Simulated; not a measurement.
Take the following structure.

```
CELL_PARAMETERS angstrom
0.00000 4.92180 0.00000
-4.26245 2.46090 0.00000
-0.00001 0.00000 10.53368
ATOMIC_POSITIONS crystal
Si 0.00000 0.00000 0.00000
Si 0.00000 0.00000 0.48576
Si 0.46911 0.46910 0.17141
Si 0.46911 0.46910 0.65717
Si 0.53090 0.93820 0.31435
Si 0.53090 0.93820 0.82859
O 0.58678 0.61352 0.28211
O 0.58678 0.61352 0.76787
O 0.41321 0.20030 0.23214
O 0.41321 0.20030 0.71790
O 0.14442 0.73789 0.11069
O 0.14442 0.73789 0.59645
O 0.26883 0.05584 0.93929
O 0.26883 0.05584 0.42505
O 0.73120 0.32468 0.06072
O 0.73120 0.32468 0.54648
O 0.85557 0.88236 0.37506
O 0.85557 0.88236 0.88930
```

Question: What does this file describe?

Answer: The solid is SiO₂. The structure is triclinic, space group P1. One cell contains 6 Si, 12 O, 18 atoms in all. Each Si has four O in a distorted tetrahedral arrangement at 1.42 to 1.62 Å. The O atoms are each bonded to two Si in a bent arrangement at 1.42 to 1.62 Å. The bonds build a three-dimensional framework.

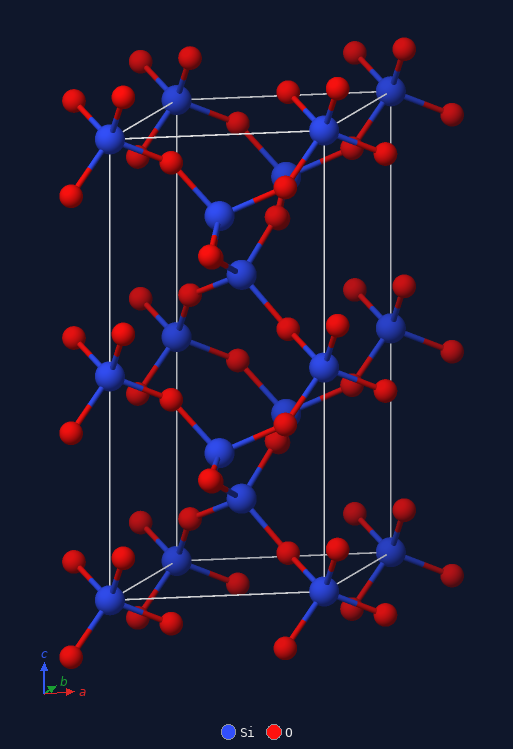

The structure above is drawn in ball-and-stick style and viewed slightly off an axis. Atoms at the boundary of the unit cell (the box) are drawn once for each face, edge or corner they touch. Bonded neighbours in the next cells are drawn too.

Its origin is a structure as deposited in the Crystallography Open Database. The crystal was then opened or pressed together across a cut. A calculation with the program used it as input.

At this level of theory the run's own cell isn't at rest (compressed, at 7 GPa and forces up to 12.2 eV/Å), so its distances can differ from those at equilibrium, the more so the softer the solid.

Cost: a run of the r2SCAN single point behind this (18 atoms in its input) needed 94 s (wall time) on 2 threads of Arm Neoverse N1, with a peak memory of 0.95 GiB. Command: `dft run input.yaml --threads 2 --pin off --max-ram 5120MiB --backend cpu --events-out ev --progress --plain --runs-dir out`. The host was shared, and the program was a development build.
